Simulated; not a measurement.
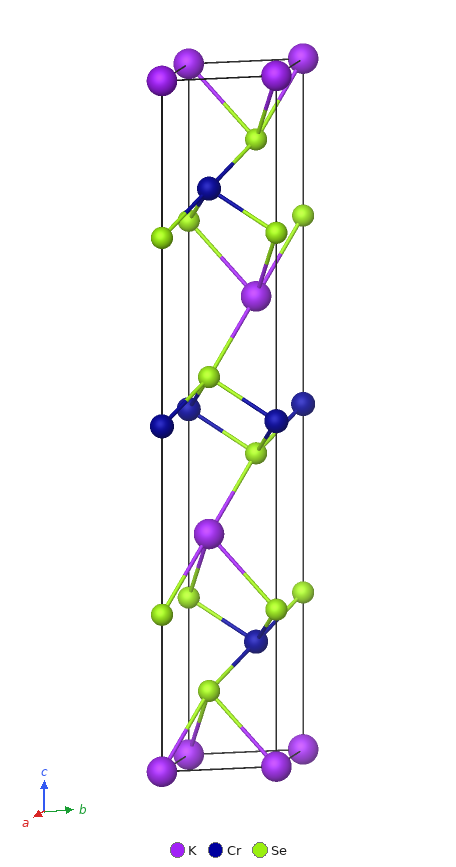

Figure: ball-and-stick view slightly off an axis. Thin lines show the conventional unit cell, with boundary atoms drawn in all their periodic places.

Determine the stoichiometry.

KCrSe2. The cell holds 3 K, 3 Cr, 6 Se, counting shared atoms by their share.

What kind of lattice is this?

Rhombohedral (trigonal R) lattice; the crystal system is trigonal.

Determine the space group.

R-3m (No. 166), with K on 3a, Cr on 3b and Se on 6c.

Does the bonding give isolated units, chains, sheets or a framework?

With all bonds counted the structure is a three-dimensional framework. Leaving out the bonds to K, what remains is CrSe2 layers parallel to (001).

The structure comes from a structure as deposited in the Crystallography Open Database. Earlier steps of the study may have refined or changed the cell and positions. The program was used for an electronic-structure calculation on it.

Timing: the r2SCAN single point behind this (4 atoms in its input) needed 45 s of wall time on one thread (processor not recorded). The program was a development build.
